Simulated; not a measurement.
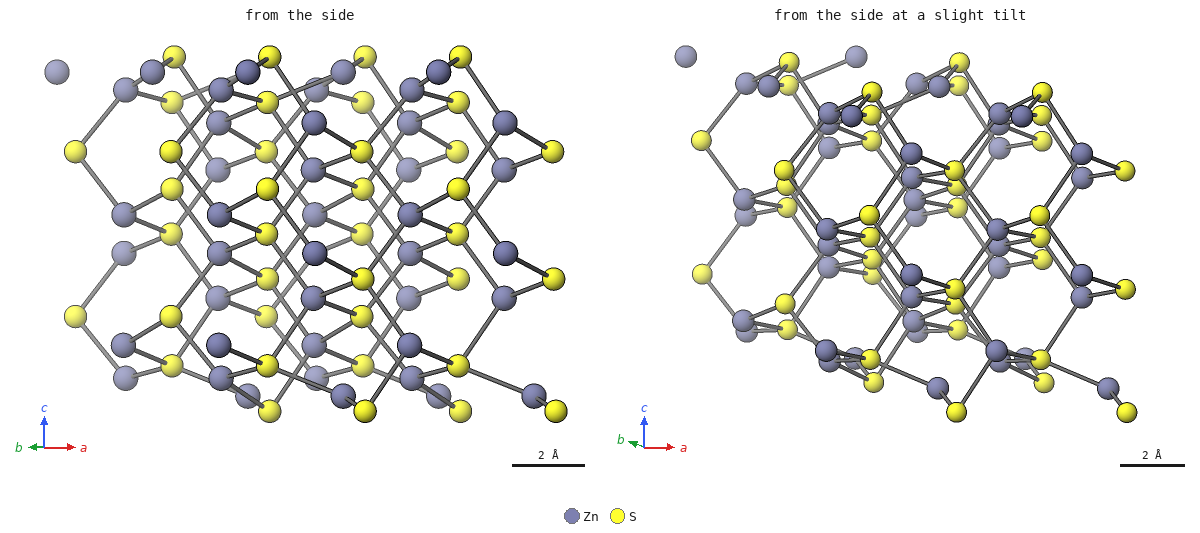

A ball-and-stick picture of a periodic slab, seen from the side and from the side at a slight tilt. The surface normal points up in side views; the vacuum is left out. 2×2 cells are drawn in the plane, with atoms at the edges repeated.

The cell holds 10 Zn, 9 S. The slab was cut from bulk ZnS (F-43m).

### How thick is it?

About 10 Å from the lowest to the highest atom.

### Index the surface.

(2 1 0).

The structure comes from a structure as deposited in the Crystallography Open Database, from which, or from its relaxed cell, a slab was cut. The atoms were relaxed in a fixed cell with DFT PBEsol, scalar-relativistic, plane waves, PAW.

Timing: the PBEsol relaxation behind this (19 atoms in its input) took 28 min (wall time) on 2 threads of AMD EPYC 7R43 (Zen 3), with a peak memory of 2 GiB. The host was shared with other jobs. The program was a development build.
